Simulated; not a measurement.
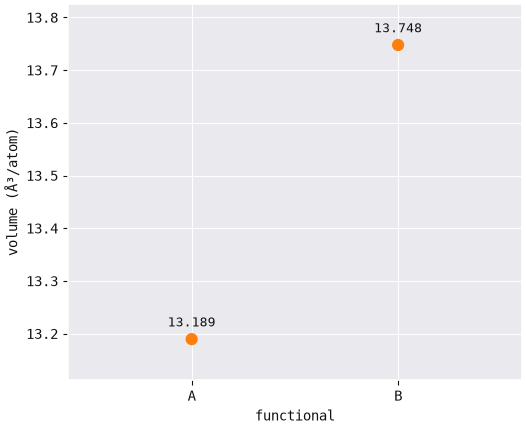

The picture above shows the volume by functional for MgV₂O₆, space group C2/m (No. 12). The labels are replaced by letters. In alphabetical order the cases are: PBE; PBEsol.

The cell holds 9 atoms.

Calculation: volume and cell lengths of one structure relaxed by several density functionals; plane waves with PAW datasets, Γ-centred k mesh. All runs: no spin polarisation.

```
       setting     value
   occupations  Gaussian
smearing width   0.02 eV
```

The space group named is that of the starting cell.

Which letter stands for which functional?

Answer. A: PBEsol (13.2 Å³/atom); B: PBE (13.7 Å³/atom).

Run times: of two of the runs behind this, the shorter took 60 s of wall time and the longer 7.5 min, on 2 threads of Arm Neoverse N1. Shared hosts; development build.
